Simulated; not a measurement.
Al$_{2}$Ga$_{6}$HN$_{8}$ (cell charge +1, with a compensating background) (cell with a defect)

Input

```
crystal:
  lattice:
    - [-5.1935949365, 3.1954201374, 0.00012838]
    - [5.1935949365, 3.1954201374, -0.00012838]
    - [0.0038890115, -3.1954201374, -5.5321586745]
  atoms:
    - { symbol: Al, position: [0.9160827887, 0.916605251, 0.3326880396] }
    - { symbol: Al, position: [0.4160827887, 0.416605251, 0.3326880396] }
    - { symbol: Ga, position: [0.8328394615, 0.331969824, 0.6648092855] }
    - { symbol: Ga, position: [0.3328394615, 0.831969824, 0.6648092855] }
    - { symbol: Ga, position: [0.3347544627, 0.8339471959, 0.1687016586] }
    - { symbol: Ga, position: [0.8347544627, 0.3339471959, 0.1687016586] }
    - { symbol: Ga, position: [0.4169817666, 0.4167884243, 0.8337701909] }
    - { symbol: Ga, position: [0.9169817666, 0.9167884243, 0.8337701909] }
    - { symbol: "N", position: [0.0197477159, 0.1390557332, 0.6588034492] }
    - { symbol: "N", position: [0.5197477159, 0.6390557332, 0.6588034492] }
    - { symbol: "N", position: [0.5288506018, 0.6458425243, 0.1746931262] }
    - { symbol: "N", position: [0.0288506018, 0.1458425243, 0.1746931262] }
    - { symbol: "N", position: [0.6068257868, 0.227014737, 0.8338405238] }
    - { symbol: "N", position: [0.1068257868, 0.727014737, 0.8338405238] }
    - { symbol: "N", position: [0.6001169109, 0.2325758153, 0.3326927262] }
    - { symbol: "N", position: [0.1001169109, 0.7325758153, 0.3326927262] }
    - { symbol: H, position: [0.1332910808, 0.3922403551, 0.024377531] }
total_charge: 1
basis:
  ecutwfc: 420
  xc_grid: 2
kpoints:
  mp_grid: { grid: [2, 2, 2], shift: [0.5, 0.5, 0.5] }
hamiltonian:
  xc: pbe
scf:
  occupations: { method: gaussian, width: 0.02 }
output:
  forces: true
  stress: false
  eigenvalues: true
  write_density: true
  write_potential: true
  elf: true
  volumetric_format: npy
relax:
  adjacent_minimum: "off"
  f_tol: 0.02
  max_steps: 60
```

Command:

```sh
dft run input.yaml --threads 4 --pin off --max-ram 10240MiB --backend cpu --events-out ev --progress --plain --runs-dir out
```

The fields are those of the run's last geometry, not of the input's.

These are results of DFT PBE, scalar-relativistic, plane waves, PAW, not measurements.

What will maps of the valence pseudo-density and electron localisation function show?

N–H (1.02 Å): ρ at the midpoint is about 2.7 e/Å³; the ELF climbs to about 1 towards the hydrogen, as it does in any bond to H: an ordinary covalent bond to hydrogen.
Al–N (1.90 Å): the density is about 0.68 e/Å³ at the midpoint; the ELF peaks at about 0.95 between the atoms: a polar covalent bond.
Al–N (1.90 Å): ρ is about 0.68 e/Å³ halfway; the ELF peaks at about 0.95 between the atoms; a shared but strongly polarised pair.
Ga–N (1.94 Å): ρ at the midpoint is about 0.75 e/Å³; the ELF peaks at about 0.85 in the valence shell of N, 0.7 Å from its nucleus, and is about 0.50 at the midpoint.

Metal or insulator at this level of theory?

It is gapped, with a Kohn–Sham gap of 4.0 eV at the computed k-points, an upper bound to the gap of this method.

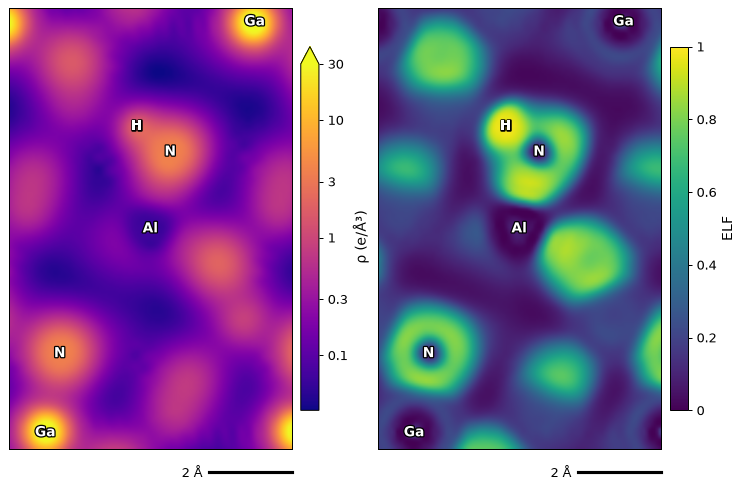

Computed valence pseudo-density and electron localisation function on the (011) plane of the calculation cell, in this order. Atoms just off the plane (Ga, 0.7 Å away and N, 0.5 Å away) can leave unmarked features too.

The density is the valence pseudo-density of a PAW calculation; it isn't the true density close to the nuclei.

Cost: the PBE relaxation behind this (17 atoms in its input) took 5.6 min on 4 threads of AMD EPYC (Zen 3), with a peak memory of 0.63 GiB. The host was shared with other jobs. The program was a development build.
